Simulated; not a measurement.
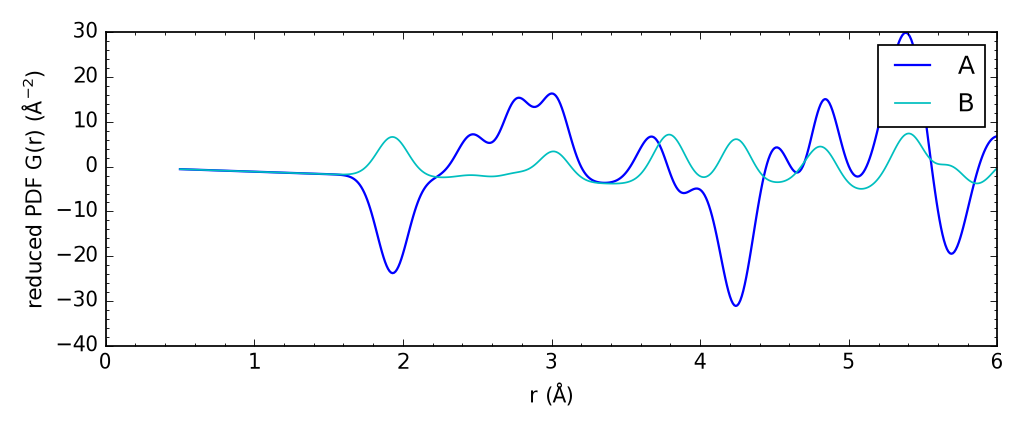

Two calculated pair distribution functions of the same structure of TiO₂, one with X-ray weights (atomic numbers) and one with neutron weights (tabulated coherent scattering lengths, natural isotope mix where the element has one), both with peak width σ = 0.10 Å. Structure used: the input geometry of an electronic-structure calculation (not necessarily at equilibrium).

Question: Which curve is the neutron PDF?

Answer: Curve A is the neutron PDF and B the X-ray PDF. The weight that changes most is that of O–O (first at 2.47 Å): 0.18 for X-rays, 2.02 for neutrons. The scattering length of Ti is negative, so pairs with the other elements point downwards in the neutron curve.

Question: Give the weight with which each partial g(r) enters the total (Faber–Ziman weights, summing to 1).

Answer:
```tsv
pair	X-ray	neutron
O–O	0.18	2.02
O–Ti	0.49	-1.20
Ti–Ti	0.34	0.18
```

Scattering lengths used: O 5.80 fm, Ti -3.44 fm.

The calculation behind this (6 atoms in its input) needed 24 s (wall time) on 2 threads of Arm Neoverse V2, with a peak memory of 0.56 GiB. The host was shared with other jobs. The program was a development build.
